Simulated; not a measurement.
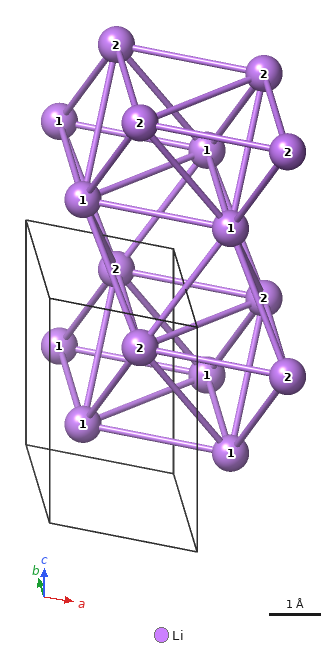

This is a symmetric starting cell of Li. Style: ball-and-stick. Shown: the cell of the calculation, repeated 2 × 2 × 2 with one cell outlined, from a free direction.

Method: DFT PBEsol, scalar-relativistic, plane waves, PAW. (plane-wave cutoff 420 eV; k-point mesh 15 × 15 × 8; occupations gaussian; smearing width 0.1 eV; no spin polarisation)

Change: The cell is strained by −7.2 % along c and +1.8 % across it (volume −3.9 %), the atoms keeping their fractional coordinates. No relaxation follows. The starting cell wasn't computed here and needn't be at equilibrium, so the pressure needn't be due to the change alone.

> What is the effect?

Near-neighbour distances before and after: Li–Li 3.114 → 2.988 to 3.167 Å. The space group stays P6_3/mmc (No. 194). The pressure is −0.2 GPa (not all of it need come from the change, since the unchanged cell can be under pressure at this level too). The principal stresses (compression positive) are 0.7 GPa along c and −0.7 GPa across it. All forces vanish by symmetry.

The changed structure in the same view:

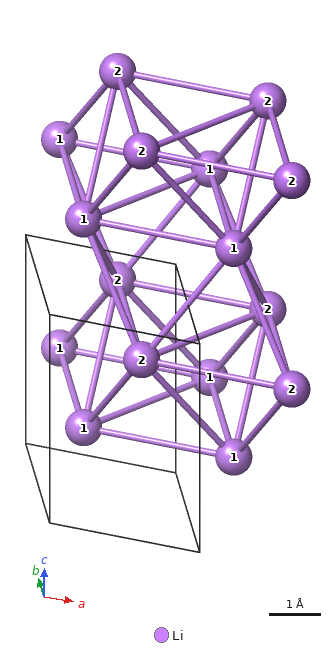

Run time: the PBEsol single point behind this (2 atoms in its input) needed 4.9 s on one thread (processor not recorded). Launch command: `dft run input.yaml --threads 1 --pin off --max-ram 1331MiB --backend cpu --events-out ev --progress --plain --runs-dir out`. The program was a development build.
